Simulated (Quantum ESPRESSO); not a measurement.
Projected density-of-states run, with input and output: Cr (part 1 of 2)

Cr (Im-3m, 1 atom in the cell), computed with Kohn-Sham DFT of a periodic cell, PBE with D3, SSSP 1.3 efficiency PBE, spin-polarised (Quantum ESPRESSO 7.5).

The structure derives from a Materials Project entry.

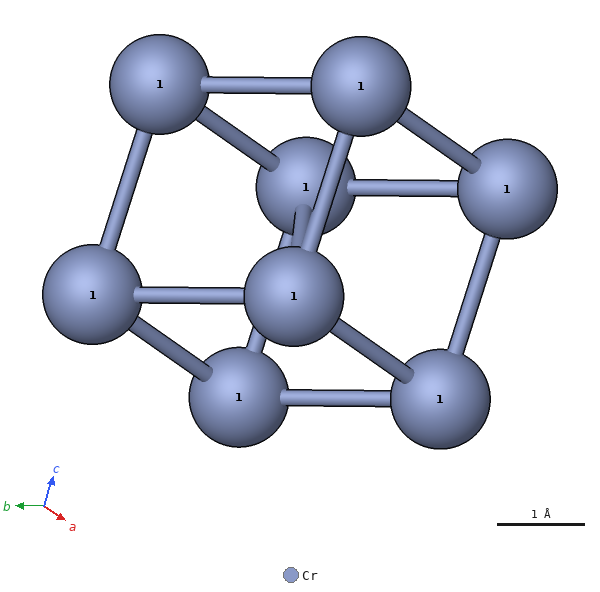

*The structure as given in the input (ball-and-stick view of the cell of the calculation, seen at an oblique angle; atoms are numbered from 1 in the order of the input).*

### Key numbers

- outcome: converged
- space group (tolerance 0.01 Å): Im-3m (229)
- electrons treated: 14
- free energy: −2387.8902 eV
- Fermi energy: 16.803 eV
- gap on the k-point mesh: none (metallic)
- net moment of the cell: 0.00 μB
- integrated absolute moment: 0.00 μB
- pressure: −29.47 GPa
- largest force (length of the vector): under 0.001 eV/Å
- hardware: 1 thread of Arm Neoverse V2, 24 GiB of memory available, shared host
- wall time: 65 s
- peak memory: 0.1 GiB

Settings noted for this run: smearing set to tetrahedra (from methfessel-paxton); width removed; mixing_beta set to 0.2. Notes on the run: BEWARE:  force calculation with tetrahedra (not recommanded); BEWARE: stress calculation with tetrahedra (not recommanded); negative rho. The cell is under a tension of 29 GPa at this level, so it is not at its volume of zero pressure.

### Input file
```
&CONTROL
  calculation = 'scf'
  prefix = 'pwscf'
  outdir = './tmp'
  pseudo_dir = './pseudo'
  tprnfor = .true.
  tstress = .true.
  disk_io = 'low'
/
&SYSTEM
  ibrav = 0
  nat = 1
  ntyp = 1
  ecutwfc = 55
  ecutrho = 440
  nbnd = 16
  occupations = 'tetrahedra'
  nspin = 2
  starting_magnetization(1) = 0.2143
  vdw_corr = 'grimme-d3'
  dftd3_version = 3
/
&ELECTRONS
  conv_thr = 2d-10
  electron_maxstep = 120
  mixing_beta = 0.2
/
ATOMIC_SPECIES
Cr    51.9961 cr_pbe_v1.5.uspp.F.UPF
CELL_PARAMETERS bohr
  -2.8052033365    2.8052033365    2.8052033365
   2.8052033365   -2.8052033365    2.8052033365
   2.8052033365    2.8052033365   -2.8052033365
ATOMIC_POSITIONS bohr
Cr     0.0000000000    0.0000000000    0.0000000000
K_POINTS automatic
12 12 12 0 0 0
```

### File nscf.in
```
&CONTROL
  calculation = 'nscf'
  prefix = 'pwscf'
  outdir = './tmp'
  pseudo_dir = './pseudo'
  disk_io = 'low'
/
&SYSTEM
  ibrav = 0
  nat = 1
  ntyp = 1
  ecutwfc = 55
  ecutrho = 440
  nbnd = 16
  occupations = 'tetrahedra_opt'
  nspin = 2
  starting_magnetization(1) = 0.2143
  vdw_corr = 'grimme-d3'
  dftd3_version = 3
/
&ELECTRONS
  conv_thr = 1d-08
  electron_maxstep = 120
  mixing_beta = 0.2
/
ATOMIC_SPECIES
Cr    51.9961 cr_pbe_v1.5.uspp.F.UPF
CELL_PARAMETERS bohr
  -2.8052033365    2.8052033365    2.8052033365
   2.8052033365   -2.8052033365    2.8052033365
   2.8052033365    2.8052033365   -2.8052033365
ATOMIC_POSITIONS bohr
Cr     0.0000000000    0.0000000000    0.0000000000
K_POINTS automatic
18 18 18 0 0 0
```

### File projwfc.in
```
&PROJWFC
  prefix = 'pwscf'
  outdir = './tmp'
  filpdos = 'p'
  Emin = 2
  Emax = 27
  DeltaE = 0.05
/
```

Command:
```bash
OMP_NUM_THREADS=1 pw.x -in pw.in > pw.out
OMP_NUM_THREADS=1 pw.x -in nscf.in > nscf.out
OMP_NUM_THREADS=1 projwfc.x -in projwfc.in > projwfc.out
```

### The program's output
```
This program is part of the open-source Quantum ESPRESSO suite
     for quantum simulation of materials; please cite
         "P. Giannozzi et al., J. Phys.:Condens. Matter 21 395502 (2009);
         "P. Giannozzi et al., J. Phys.:Condens. Matter 29 465901 (2017);
         "P. Giannozzi et al., J. Chem. Phys. 152 154105 (2020);
          URL
     in publications or presentations arising from this work. More details at

     Message from routine iosys:
     BEWARE:  force calculation with tetrahedra (not recommanded)
     Message from routine iosys:
     BEWARE: stress calculation with tetrahedra (not recommanded)
     Message from routine setup:
     using ibrav=0 with symmetry is DISCOURAGED, use correct ibrav instead

     G-vector sticks info
     --------------------
     sticks:   dense  smooth     PW     G-vecs:    dense   smooth      PW
     Sum         781     391    155                13811     4897    1205

     Using Slab Decomposition

     bravais-lattice index     =            0
     lattice parameter (alat)  =       4.8588  a.u.
     unit-cell volume          =      88.2984 (a.u.)^3
     number of atoms/cell      =            1
     number of atomic types    =            1
     number of electrons       =        14.00
     number of Kohn-Sham states=           16
     kinetic-energy cutoff     =      55.0000  Ry
     charge density cutoff     =     440.0000  Ry
     scf convergence threshold =      2.0E-10
     mixing beta               =       0.2000
     number of iterations used =            8  plain     mixing
     Exchange-correlation=  SLA  PW   PBX  PBC
                           (   1   4   3   4   0   0   0)

     celldm(1)=   4.858755  celldm(2)=   0.000000  celldm(3)=   0.000000
     celldm(4)=   0.000000  celldm(5)=   0.000000  celldm(6)=   0.000000

     crystal axes: (cart. coord. in units of alat)
               a(1) = (  -0.577350   0.577350   0.577350 )
               a(2) = (   0.577350  -0.577350   0.577350 )
               a(3) = (   0.577350   0.577350  -0.577350 )

     reciprocal axes: (cart. coord. in units 2 pi/alat)
               b(1) = ( -0.000000  0.866025  0.866025 )
               b(2) = (  0.866025 -0.000000  0.866025 )
               b(3) = (  0.866025  0.866025  0.000000 )

     PseudoPot. # 1 for Cr read from file:
     cr_pbe_v1.5.uspp.F.UPF
     Pseudo is Ultrasoft + core correction, Zval = 14.0
     Generated by new atomic code, or converted to UPF format
     Using radial grid of  857 points,  6 beta functions with:
                l(1) =   0
                l(2) =   0
                l(3) =   1
                l(4) =   1
                l(5) =   2
                l(6) =   2
     Q(r) pseudized with  8 coefficients,  rinner =    0.950   0.950   0.950
                                                       0.950   0.950

     atomic species   valence    mass     pseudopotential
     Cr               14.00    51.99610     Cr( 1.00)

     Starting magnetic structure
     atomic species   magnetization
     Cr              0.214

     48 Sym. Ops., with inversion, found

   Cartesian axes

     site n.     atom                  positions (alat units)
         1        Cr     tau(   1) = (   0.0000000   0.0000000   0.0000000  )

     --------------------------------------------
     DFT-D3 Dispersion Correction (3-body terms):
     --------------------------------------------
       Reference C6 values for interpolation:

         atom   Coordination number   C6
         Cr         0.000          1381.48
         Cr         1.827           571.38
         Cr        10.619           306.69

       Values used:

         atom   Coordination number  R0_AB[au]  C6      C8
         Cr        10.117            3.252    306.69  28303.74

         Molecular C6 ( Ry / a.u.^6 ) =       306.69

     number of k points=    72 (tetrahedron method)
                       cart. coord. in units 2pi/alat
        k(    1) = (   0.0000000   0.0000000   0.0000000), wk =   0.0005787
        k(    2) = (   0.0721688   0.0721688  -0.0000000), wk =   0.0069444
        k(    3) = (   0.1443376   0.1443376  -0.0000000), wk =   0.0069444
        k(    4) = (   0.2165064   0.2165064  -0.0000000), wk =   0.0069444
        k(    5) = (   0.2886751   0.2886751  -0.0000000), wk =   0.0069444
        k(    6) = (   0.3608439   0.3608439  -0.0000000), wk =   0.0069444
        k(    7) = (  -0.4330127  -0.4330127   0.0000000), wk =   0.0034722
        k(    8) = (   0.1443376   0.0721688   0.0721688), wk =   0.0138889
        k(    9) = (   0.2165064   0.1443376   0.0721688), wk =   0.0277778
        k(   10) = (   0.2886751   0.2165064   0.0721688), wk =   0.0277778
        k(   11) = (   0.3608439   0.2886751   0.0721688), wk =   0.0277778
        k(   12) = (   0.4330127   0.3608439   0.0721688), wk =   0.0277778
        k(   13) = (   0.2886751   0.1443376   0.1443376), wk =   0.0138889
        k(   14) = (   0.3608439   0.2165064   0.1443376), wk =   0.0277778
        k(   15) = (   0.4330127   0.2886751   0.1443376), wk =   0.0277778
        k(   16) = (   0.5051815   0.3608439   0.1443376), wk =   0.0138889
        k(   17) = (   0.4330127   0.2165064   0.2165064), wk =   0.0138889
        k(   18) = (   0.5051815   0.2886751   0.2165064), wk =   0.0277778
        k(   19) = (   0.5773503   0.2886751   0.2886751), wk =   0.0046296
        k(   20) = (   0.1443376   0.1443376   0.1443376), wk =   0.0046296
        k(   21) = (   0.2165064   0.2165064   0.1443376), wk =   0.0138889
        k(   22) = (   0.2886751   0.2886751   0.1443376), wk =   0.0138889
        k(   23) = (   0.3608439   0.3608439   0.1443376), wk =   0.0138889
        k(   24) = (   0.4330127   0.4330127   0.1443376), wk =   0.0069444
        k(   25) = (  -0.0000000  -0.0000000   0.1443376), wk =   0.0034722
        k(   26) = (   0.2886751   0.2165064   0.2165064), wk =   0.0138889
        k(   27) = (   0.3608439   0.2886751   0.2165064), wk =   0.0277778
        k(   28) = (   0.4330127   0.3608439   0.2165064), wk =   0.0277778
        k(   29) = (   0.0000000  -0.0721688   0.2165064), wk =   0.0138889
        k(   30) = (   0.4330127   0.2886751   0.2886751), wk =   0.0138889
        k(   31) = (   0.5051815   0.3608439   0.2886751), wk =   0.0138889
        k(   32) = (   0.0000000  -0.1443376   0.2886751), wk =   0.0138889
        k(   33) = (   0.0721688  -0.0721688   0.2886751), wk =   0.0138889
        k(   34) = (  -0.0000000  -0.2165064   0.3608439), wk =   0.0138889
        k(   35) = (   0.0721688  -0.1443376   0.3608439), wk =   0.0277778
        k(   36) = (   0.0000000  -0.2886751   0.4330127), wk =   0.0138889
        k(   37) = (   0.0721688  -0.2165064   0.4330127), wk =   0.0277778
        k(   38) = (   0.1443376  -0.1443376   0.4330127), wk =   0.0138889
        k(   39) = (  -0.8660254  -0.3608439  -0.3608439), wk =   0.0069444
        k(   40) = (  -0.7938566  -0.2886751  -0.3608439), wk =   0.0277778
        k(   41) = (  -0.7216878  -0.2165064  -0.3608439), wk =   0.0277778
        k(   42) = (  -0.7216878  -0.2886751  -0.2886751), wk =   0.0138889
        k(   43) = (  -0.6495191  -0.2165064  -0.2886751), wk =   0.0138889
        k(   44) = (   0.2886751   0.2886751   0.2886751), wk =   0.0046296
        k(   45) = (   0.3608439   0.3608439   0.2886751), wk =   0.0138889
        k(   46) = (   0.4330127   0.4330127   0.2886751), wk =   0.0069444
        k(   47) = (   0.0000000   0.0000000   0.2886751), wk =   0.0034722
        k(   48) = (   0.4330127   0.3608439   0.3608439), wk =   0.0138889
        k(   49) = (   0.0000000  -0.0721688   0.3608439), wk =   0.0138889
        k(   50) = (  -0.0000000  -0.1443376   0.4330127), wk =   0.0138889
        k(   51) = (   0.0721688  -0.0721688   0.4330127), wk =   0.0138889
        k(   52) = (   0.0000000  -0.2165064   0.5051815), wk =   0.0138889
        k(   53) = (   0.0721688  -0.1443376   0.5051815), wk =   0.0277778
        k(   54) = (  -0.8660254  -0.2886751  -0.2886751), wk =   0.0069444
        k(   55) = (  -0.7938566  -0.2165064  -0.2886751), wk =   0.0277778
        k(   56) = (  -0.7216878  -0.1443376  -0.2886751), wk =   0.0138889
        k(   57) = (  -0.7216878  -0.2165064  -0.2165064), wk =   0.0138889
        k(   58) = (   0.4330127   0.4330127   0.4330127), wk =   0.0011574
        k(   59) = (   0.0000000   0.0000000   0.4330127), wk =   0.0034722
        k(   60) = (  -0.0000000  -0.0721688   0.5051815), wk =   0.0138889
        k(   61) = (   0.0000000  -0.1443376   0.5773503), wk =   0.0138889
        k(   62) = (   0.0721688  -0.0721688   0.5773503), wk =   0.0138889
        k(   63) = (  -0.8660254  -0.2165064  -0.2165064), wk =   0.0069444
        k(   64) = (  -0.7938566  -0.1443376  -0.2165064), wk =   0.0277778
        k(   65) = (  -0.7216878  -0.1443376  -0.1443376), wk =   0.0046296
        k(   66) = (  -0.0000000  -0.0000000   0.5773503), wk =   0.0034722
        k(   67) = (   0.0000000  -0.0721688   0.6495191), wk =   0.0138889
        k(   68) = (  -0.8660254  -0.1443376  -0.1443376), wk =   0.0069444
        k(   69) = (  -0.7938566  -0.0721688  -0.1443376), wk =   0.0138889
        k(   70) = (   0.0000000   0.0000000   0.7216878), wk =   0.0034722
        k(   71) = (  -0.8660254  -0.0721688  -0.0721688), wk =   0.0069444
        k(   72) = (  -0.8660254  -0.8660254  -0.8660254), wk =   0.0005787

     Dense  grid:    13811 G-vectors     FFT dimensions: (  36,  36,  36)

     Smooth grid:     4897 G-vectors     FFT dimensions: (  24,  24,  24)

     Check: negative core charge=   -0.000009
     Generating pointlists ...
     new r_m :   0.4125 (alat units)  2.0042 (a.u.) for type    1

     Initial potential from superposition of free atoms

     starting charge      13.0000, renormalised to      14.0000

     negative rho (up, down):  3.893E-04 2.519E-04
     Starting wfcs are   10 randomized atomic wfcs +    6 random wfcs

     Self-consistent Calculation

     iteration #  1     ecut=    55.00 Ry     beta= 0.20
     Davidson diagonalization with overlap
     ethr =  1.00E-02,  avg # of iterations =  5.5

     negative rho (up, down):  4.110E-04 3.226E-04

     total energy              =    -175.43612779 Ry
     estimated scf accuracy    <       2.44169498 Ry

     total magnetization       =     0.54 Bohr mag/cell
     absolute magnetization    =     0.56 Bohr mag/cell

     iteration #  2     ecut=    55.00 Ry     beta= 0.20
     Davidson diagonalization with overlap
     ethr =  1.00E-02,  avg # of iterations =  1.0

     negative rho (up, down):  3.846E-04 8.353E-04

     total energy              =    -175.34402849 Ry
     estimated scf accuracy    <       0.56523862 Ry

     total magnetization       =     0.70 Bohr mag/cell
     absolute magnetization    =     0.74 Bohr mag/cell

     iteration #  3     ecut=    55.00 Ry     beta= 0.20
     Davidson diagonalization with overlap
     ethr =  4.04E-03,  avg # of iterations =  1.5

     negative rho (up, down):  1.616E-04 4.418E-04

     total energy              =    -175.46918919 Ry
     estimated scf accuracy    <       0.05049033 Ry

     total magnetization       =     0.95 Bohr mag/cell
     absolute magnetization    =     0.96 Bohr mag/cell

     iteration #  4     ecut=    55.00 Ry     beta= 0.20
     Davidson diagonalization with overlap
     ethr =  3.61E-04,  avg # of iterations =  2.1

     negative rho (up, down):  1.133E-04 9.048E-04

     total energy              =    -175.40193480 Ry
     estimated scf accuracy    <       0.55975323 Ry

     total magnetization       =     0.25 Bohr mag/cell
     absolute magnetization    =     0.31 Bohr mag/cell

     iteration #  5     ecut=    55.00 Ry     beta= 0.20
     Davidson diagonalization with overlap
     ethr =  3.61E-04,  avg # of iterations =  2.1

     negative rho (up, down):  1.185E-04 1.170E-03

     total energy              =    -175.49642357 Ry
     estimated scf accuracy    <       0.00258794 Ry

     total magnetization       =     0.15 Bohr mag/cell
     absolute magnetization    =     0.19 Bohr mag/cell

     iteration #  6     ecut=    55.00 Ry     beta= 0.20
     Davidson diagonalization with overlap
     ethr =  1.85E-05,  avg # of iterations =  1.8

     negative rho (up, down):  2.632E-04 3.675E-04

     total energy              =    -175.50360475 Ry
     estimated scf accuracy    <       0.00832358 Ry

     total magnetization       =     0.27 Bohr mag/cell
     absolute magnetization    =     0.33 Bohr mag/cell

     iteration #  7     ecut=    55.00 Ry     beta= 0.20
     Davidson diagonalization with overlap
     ethr =  1.85E-05,  avg # of iterations =  1.1

     negative rho (up, down):  2.604E-04 3.702E-04

     total energy              =    -175.50524781 Ry
     estimated scf accuracy    <       0.00138623 Ry

     total magnetization       =     0.11 Bohr mag/cell
     absolute magnetization    =     0.13 Bohr mag/cell

     iteration #  8     ecut=    55.00 Ry     beta= 0.20
     Davidson diagonalization with overlap
     ethr =  9.90E-06,  avg # of iterations =  1.0

     negative rho (up, down):  2.639E-04 3.662E-04

     total energy              =    -175.50541530 Ry
     estimated scf accuracy    <       0.00155650 Ry

     total magnetization       =     0.11 Bohr mag/cell
     absolute magnetization    =     0.14 Bohr mag/cell
```
